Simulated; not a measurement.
# Geometry relaxation of C48NO (part 4 of 7)

The same run, continued: C48NO (slab, 50 atoms in the cell); DFT PBE+D3(BJ), scalar-relativistic, plane waves, PAW, spin-polarised; cutoff 420 eV, 3×2×1 k-mesh, Gaussian smearing of 0.05 eV, collinear spins. The structure derives from an entry of the Crystallography Open Database. The input holds or restrains some coordinates. It belongs to a series of runs on one base structure; here: 1 NO a cell, flat, over a bridge C-C site.

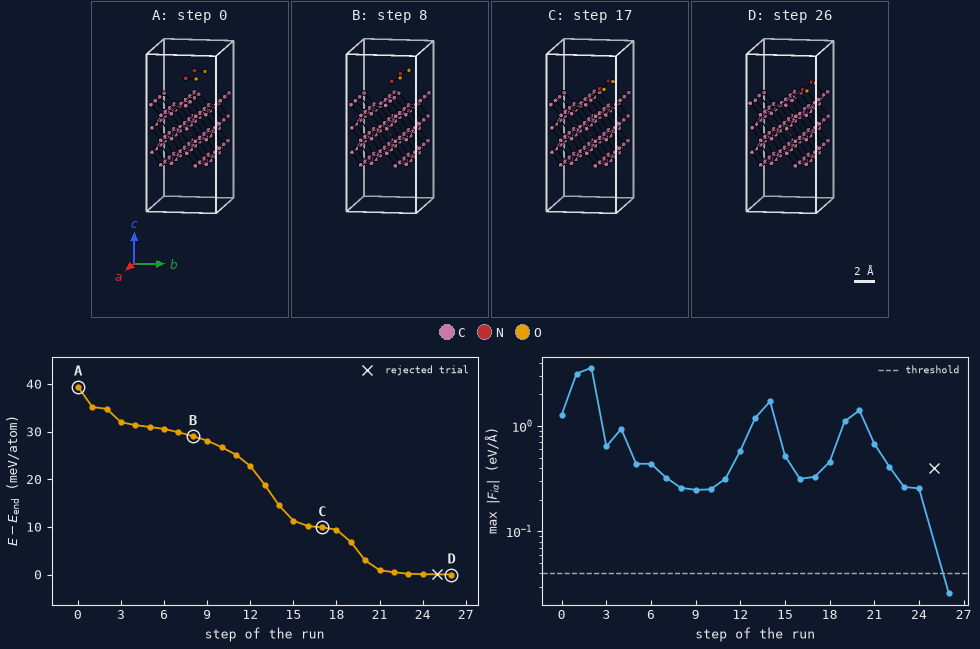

*Frames of the restrained relaxation (ball-and-stick view of the 2 × 1 repeat of the cell, with the vacuum cut short (origin shifted), seen slightly off an axis) above the curves, on which the letters mark them (the first geometry is step 0 here and step 1 in the log).*

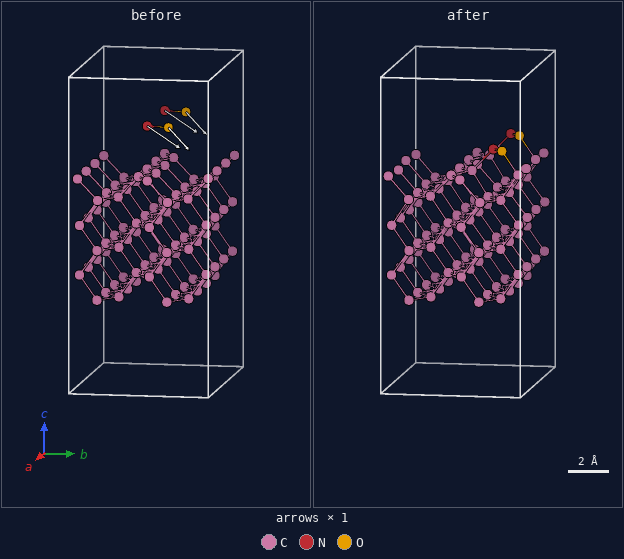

*Before (left) and after (right) the restrained relaxation, at one scale (ball-and-stick view of the 2 × 1 repeat of the cell, with the vacuum cut short (origin shifted), seen slightly off an axis). The white arrows give the displacements, at true length.*

The atom that moves furthest is N49 (2.18 Å). Largest moves by element: N 2.18 Å, O 1.61 Å, C 0.24 Å. The cell stays as it was. Among the contacts that change: C44–O50 3.262 → 1.444 Å, C45–N49 2.581 → 1.522 Å, N49–O50 1.160 → 1.405 Å, C43–C45 1.430 → 1.538 Å. New near contacts form: C44–O50 (3.26 → 1.44 Å), C45–N49 (2.58 → 1.52 Å). Among the angles that change: C42–C46–C44 123.2° → 112.1°, C32–C36–C45 100.5° → 110.1°, C27–C38–C42 100.5° → 108.8°. The energy falls by 39.5 meV per atom in 26 geometry steps. The largest force component left free by the constraints goes from 1.3 to 0.026 eV/Å. The line search rejected the trial step at point 25 (counted from 0) and went back. (Atoms are counted from 1 in the order of the input.)

```
SCF converged after 8 iterations
Stability not checked: this state was not tested for a lower state beside it, because the mixer in use, unlike msr1, does not test its closes by its own steps (another_mixer; see scf.mixing.algorithm and scf.lower_state_search)
Magnetization: 2.9998 μB (102.9999 up, 100.0001 down)
Absolute magnetization: 9.0282 μB (∫|ρ↑−ρ↓|, with the PAW one-centre terms)
Spin contamination: 2.4791 ħ² per cell (⟨S²⟩ above its minimum at these occupations)
Per-site moments (μB) at R_I (Å): [(-0.27552095917832287, 0.6353233866952452), (-0.278700737673937, 0.6353233866952454), (-0.2735754260076196, 0.635323386695245), (-0.27462684666024356, 0.635323386695245), (0.2816305675281255, 0.6353233866952452), (0.2793597076246987, 0.6353233866952454), (0.2819214127324635, 0.635323386695245), (0.27866686795427675, 0.635323386695245), (-0.03089906014858096, 0.6353233866952454), (-0.03212317730959519, 0.6353233866952454), (-0.031109156749763483, 0.6353233866952451), (-0.03198565596353181, 0.635323386695245), (0.0331245354228691, 0.6353233866952451), (0.03470356869819239, 0.635323386695245), (0.033278886153248435, 0.6353233866952454), (0.034575692401448845, 0.6353233866952454), (-0.01610222466608267, 0.6343199851053174), (-0.01544753688457797, 0.6312574820943055), (-0.01915366119408419, 0.6353233866952454), (-0.014966498410037025, 0.6353233866952452), (0.022537714510592048, 0.635323386695245), (0.02302563223301719, 0.635323386695245), (0.022228790273688938, 0.6353233866952454), (0.023381747243421742, 0.6348774652922328), (0.0019780283409468937, 0.6301395990809501), (0.0184499496017957, 0.6337554170550634), (-0.0007352442981926163, 0.6331003493002615), (0.02210315606289404, 0.6342562005089395), (0.0215368754845144, 0.6326613065591746), (-0.001439820515449292, 0.6337554170550634), (0.023735166932682867, 0.6312574820943055), (0.002926255833816292, 0.6266826310437759), (-0.001917956006723186, 0.6342516324892625), (0.02180950530895133, 0.6232793730960703), (-0.007714290386766846, 0.6114755409747419), (0.05115852922826958, 0.6264371011884762), (0.0022847765352857177, 0.6193635892730405), (0.05479059022763378, 0.6255626345687803), (0.002309045560510695, 0.6261234297580733), (0.05626314479479226, 0.6232793730960703), (0.22568841773101356, 0.587754529310237), (-0.02863963894039002, 0.5961958143077846), (0.1943469359274989, 0.5829073757130114), (0.00013211384843577959, 0.5956769056803317), (-0.006905769466383539, 0.6228385983312242), (0.27918221127849724, 0.5961958143077846), (-0.08200386391215343, 0.5829073757130114), (0.32499887531772403, 0.6185671359320469), (0.07510694145563539, 0.5797490231914122), (0.01231391099450574, 0.5797490231914122)]
Free energy (F): -12970.379952 eV
Harris-Foulkes:  -12970.379952 eV  (|F-HF|=8.87e-9)
Internal energy: -12970.379931 eV  (E = F + TS)
E sigma→0 (E₀):  -12970.379941 eV
Entropy (-TS):   -0.000021 eV (-0.000 meV/atom)
Fermi energy:    0.663546 eV
Dipole field:    D = -0.025241 V/Å  (p = -0.121230 e·Å, saw-weighted, corrected)
Work function:   Φ+ = 5.9941 eV   Φ− = 5.3810 eV
Levels:          The Fermi level and band energies are counted from a zero that moves with the ramp; work functions are not
--- Per-component energies (eV) ---
  E_band       = -1745.008964
  E_kinetic    = 4674.516986
  E_local      = -192857.104170  (includes V_loc(G=0)·N_el)
  E_nonlocal   = 1378.268782
  E_hartree    = 94236.742694
  E_xc         = -2448.684669
  E_vxc        = -3040.950804  (∫ρ·V_xc dr)
  E_paw        = -5042.733619  (= ΣΔE_a)
  E_vpaw       = -368.446462  (= ΣTr[D̂ρ^β])
  E_aug_tail   = 0.002851  (compensation charges beyond the density's cutoff)
  E_efield     = 0.001530  (sawtooth field / dipole correction)
  E_vefield    = -4.788419  (∫n·V_field dr)
  E_ewald      = 87096.349791
  E_disp       = -7.740106  (pairwise vdW)
  E_smearing   = -0.000021  (= −TS)
  E_closure    = -0.000000  (closes the sum)
  Σ components = -12970.379952   (vs F -12970.379952, Δ=0.00e0)
--- Forces (eV/Å), atoms counted from 1 ---
  atom   1  C      0.00254749     4.01757400     0.95932921
  atom   2  C      0.01106164     4.03917025     0.94727948
  atom   3  C      0.00046254     4.01331056     0.96624714
  atom   4  C      0.01446169     4.02780866     0.92218622
  atom   5  C      0.00602616    -4.03474098     0.94323219
  atom   6  C     -0.00252851    -4.03221890     0.92362594
  atom   7  C     -0.00728635    -4.03188714     0.95398844
  atom   8  C     -0.02287202    -4.03785914     0.92669649
  atom   9  C      0.00689237     0.97188172    -0.92358089
  atom  10  C     -0.00589898     0.88650951    -1.03563444
  atom  11  C     -0.00570210     0.98006548    -0.91725133
  atom  12  C      0.00705818     0.89191846    -1.00880634
  atom  13  C     -0.00292876    -0.85115575    -1.10019336
  atom  14  C     -0.00230082    -0.96292198    -1.03417150
  atom  15  C      0.00179050    -0.93791863    -1.02551989
  atom  16  C     -0.00003008    -0.99462517    -0.94321007
  atom  17  C      0.01518548     0.18401916    -0.23067328
  atom  18  C      0.01370119     0.53749959     0.03966378
  atom  19  C     -0.01062156     0.30634756     0.21840031
  atom  20  C     -0.01726852     0.55585428     0.23294532
  atom  21  C      0.05679266    -0.27572714    -0.04021338
  atom  22  C      0.09467677    -0.49035670     0.19168231
  atom  23  C     -0.06165465    -0.28760180    -0.08781576
  atom  24  C     -0.09032636    -0.47507981     0.11755364
  atom  25  C     -0.00056989     0.00170629    -0.00150455
  atom  26  C      0.00080658     0.00045827    -0.00246454
  atom  27  C      0.00198895     0.00128476     0.00117828
  atom  28  C      0.00132910    -0.00098282    -0.00101531
  atom  29  C     -0.00431804     0.00337540     0.00355632
  atom  30  C     -0.00231336    -0.00349356    -0.00527615
  atom  31  C      0.00169615     0.00292245     0.00574932
  atom  32  C      0.00399171    -0.00472822     0.00881111
  atom  33  C      0.00082538     0.00150279    -0.00456082
  atom  34  C     -0.00017858     0.00249313     0.00524205
  atom  35  C     -0.00546049    -0.00168995    -0.00739270
  atom  36  C      0.00605389    -0.01582145    -0.00422743
  atom  37  C      0.00606148    -0.00042165     0.01369143
  atom  38  C      0.00350001    -0.00015044     0.00446790
  atom  39  C      0.00329554     0.00321606     0.00843288
  atom  40  C     -0.00724554    -0.00145809     0.00082687
  atom  41  C      0.01074255    -0.01468454    -0.00813456
  atom  42  C      0.00501392    -0.00366692     0.00950903
  atom  43  C     -0.00617124    -0.00877703    -0.00721111
  atom  44  C      0.00567813     0.01357002    -0.00813338
  atom  45  C     -0.00898214     0.01800451     0.00838734
  atom  46  C     -0.00079674     0.01261768    -0.00236527
  atom  47  C     -0.00502395     0.00777572    -0.00191283
  atom  48  C      0.00152167     0.00603883     0.00719555
  atom  49  N     -0.00335227    -0.00892483    -0.02591349
  atom  50  O     -0.00934891    -0.01017433     0.00736641
  max |Σ_I F_I| component: 1.42e-4 eV/Å
--- Band table (eV; the first three rows and the last of 8) ---
  k-point 0 ↑: bands = ["-22.6947", "-21.1942", "-19.7905", "-19.0589", "-18.9042", "-17.8627", "-17.6960", "-17.5693", "-16.8726", "-16.7717", "-16.4007", "-15.8003", "-15.6545", "-15.4925", "-15.4359", "-15.4246", "-15.1344", "-14.6420", "-14.2703", "-14.0320", "-13.4520", "-13.2828", "-13.2461", "-13.1484", "-13.0970", "-12.7080", "-12.5899", "-12.4860", "-12.2623", "-12.1943", "-12.1835", "-11.8652", "-11.6524", "-11.2157", "-11.1675", "-11.0565", "-10.9853", "-10.6775", "-9.2914", "-9.2527", "-9.1727", "-9.0258", "-8.7772", "-8.7359", "-8.7124", "-8.6589", "-8.3522", "-7.8176", "-7.8098", "-7.6509", "-7.5137", "-7.4536", "-7.4028", "-7.1294", "-6.9133", "-6.8778", "-6.5189", "-6.4578", "-6.4001", "-6.3196", "-6.2397", "-5.9596", "-5.8138", "-5.7122", "-5.6453", "-5.4784", "-5.3141", "-5.2572", "-5.1991", "-4.9800", "-4.8445", "-4.6349", "-4.5812", "-4.3510", "-4.2576", "-4.0925", "-4.0267", "-3.7766", "-3.7033", "-3.6642", "-3.5171", "-3.4698", "-3.4312", "-3.4019", "-3.2199", "-3.1546", "-3.1264", "-3.0770", "-2.6418", "-2.3093", "-2.2411", "-1.9426", "-1.1154", "-0.9308", "-0.8307", "-0.6725", "-0.6263", "-0.4774", "-0.4458", "-0.2656", "-0.0706", "0.0941", "0.3434", "1.0469", "1.0629", "1.4718", "1.9346", "2.5184", "2.9265", "4.9700", "5.3340", "5.4407", "5.4792", "5.5094", "5.6085", "5.7532", "5.8362", "6.0589", "6.1164", "6.1280", "6.3674", "6.5744", "6.7372", "6.8663", "7.1344", "7.2648", "7.5381", "7.5554", "7.6672", "7.7005", "7.7255", "7.8636", "8.0201", "8.1789", "8.2837", "8.3493", "8.4081", "8.4652", "8.5045", "8.6251", "8.7251", "8.8256", "8.9360", "9.0565", "9.0635", "9.0699", "9.1273", "9.1673", "9.2287", "9.2684", "9.3046", "9.3406"]
  k-point 1 ↑: bands = ["-22.6863", "-20.6792", "-20.6087", "-19.2921", "-19.2566", "-17.3506", "-17.2234", "-16.5981", "-16.3637", "-16.2960", "-16.2266", "-16.2063", "-16.1762", "-15.8438", "-15.2881", "-15.2070", "-15.0235", "-14.9816", "-14.9483", "-14.8735", "-14.8439", "-14.0440", "-13.1218", "-13.0999", "-13.0729", "-12.5169", "-11.7640", "-11.5464", "-11.4880", "-11.4619", "-11.4256", "-11.4112", "-11.2394", "-11.1756", "-11.0788", "-10.9753", "-10.9028", "-10.6594", "-10.5371", "-10.4916", "-10.3850", "-10.3332", "-9.2902", "-8.9034", "-8.8127", "-8.6915", "-7.6801", "-7.5698", "-7.5263", "-7.3206", "-7.2775", "-7.0054", "-6.8747", "-6.8608", "-6.8206", "-6.7113", "-6.5702", "-6.3325", "-6.2353", "-5.9700", "-5.8568", "-5.7385", "-5.5944", "-5.5355", "-5.4715", "-5.3745", "-5.1784", "-5.1323", "-5.1119", "-5.0534", "-5.0213", "-5.0012", "-4.9465", "-4.7904", "-4.6946", "-4.4724", "-4.3978", "-4.2875", "-4.2087", "-4.0611", "-3.7718", "-3.6012", "-3.5108", "-3.3585", "-3.0622", "-2.6199", "-2.5283", "-2.4785", "-2.3945", "-2.0550", "-2.0178", "-1.8360", "-1.4411", "-1.4325", "-0.8357", "-0.7273", "-0.6568", "-0.5517", "-0.4098", "-0.2750", "-0.0694", "0.0782", "0.4211", "1.2848", "1.2927", "1.5947", "1.6570", "1.8761", "2.7814", "4.9965", "5.1513", "5.7412", "6.1264", "6.2473", "6.2699", "6.3683", "6.3963", "6.4536", "6.4936", "6.5316", "6.5855", "6.6194", "6.7579", "6.7924", "6.9038", "6.9583", "7.0674", "7.1031", "7.4139", "7.4321", "7.4617", "7.7130", "7.7706", "7.7958", "7.8528", "7.8934", "7.9864", "8.0109", "8.0866", "8.1913", "8.2658", "8.3351", "8.4082", "8.5257", "8.5684", "8.6608", "8.7335", "8.9079", "9.0464", "9.1672", "9.2008", "9.2953"]
  k-point 2 ↑: bands = ["-22.6586", "-20.7053", "-19.3448", "-19.1988", "-18.5699", "-18.4166", "-17.9136", "-17.4208", "-17.2263", "-17.1612", "-17.0638", "-16.9653", "-16.2106", "-15.8642", "-15.7576", "-15.6675", "-15.2223", "-14.8221", "-14.5342", "-14.0367", "-13.8243", "-13.6553", "-13.0672", "-12.7106", "-12.4404", "-12.3513", "-12.2492", "-11.4827", "-11.4035", "-11.2328", "-11.0473", "-10.9130", "-10.8935", "-10.7540", "-10.5470", "-10.5061", "-10.2443", "-10.0103", "-9.4694", "-9.2283", "-9.0854", "-8.8430", "-8.5859", "-8.3657", "-8.2998", "-8.2654", "-8.1598", "-7.9623", "-7.9007", "-7.7796", "-7.6209", "-7.2210", "-7.1867", "-7.1372", "-7.0246", "-6.9812", "-6.8856", "-6.8063", "-6.6474", "-6.3570", "-6.3140", "-6.1535", "-6.0865", "-5.8731", "-5.7914", "-5.7430", "-5.5997", "-5.5269", "-5.4021", "-5.3223", "-5.2104", "-5.1546", "-5.1012", "-4.9384", "-4.8824", "-4.7677", "-4.6065", "-4.4234", "-4.2826", "-4.0106", "-3.9765", "-3.7694", "-3.5849", "-3.4217", "-3.3826", "-3.3244", "-3.2545", "-3.1812", "-3.0521", "-2.9669", "-2.9037", "-2.7369", "-2.3579", "-1.7063", "-1.3462", "-1.1103", "-0.9717", "-0.6893", "-0.4005", "-0.3653", "-0.2916", "0.0178", "0.5399", "1.2440", "1.4346", "1.8930", "2.1384", "2.4979", "2.9433", "4.8884", "5.2534", "5.4044", "5.9974", "6.0707", "6.1877", "6.6763", "6.9793", "7.1540", "7.2742", "7.3470", "7.4462", "7.4953", "7.6182", "7.7388", "7.8410", "7.9354", "8.0353", "8.1097", "8.1430", "8.1903", "8.2688", "8.3237", "8.4588", "8.5398", "8.5900", "8.6210", "8.6811", "8.7478", "8.8059", "8.8657", "8.9909", "9.0301", "9.1174", "9.1531", "9.1997", "9.2507", "9.2574", "9.3701", "9.3985", "9.4729", "9.5222", "9.5804"]
```

Run time: the PBE+D3(BJ) relaxation behind this (50 atoms in its input) took 7.6 min (wall time) on 4 threads of AMD EPYC 9R45 (Zen 5), with a peak memory of 3.9 GiB. Command: `dft run input.yaml --threads 4 --pin off --max-ram 12288MiB --backend cpu --events-out ev --progress --plain --runs-dir out`. The host was shared, and the program was a development build.
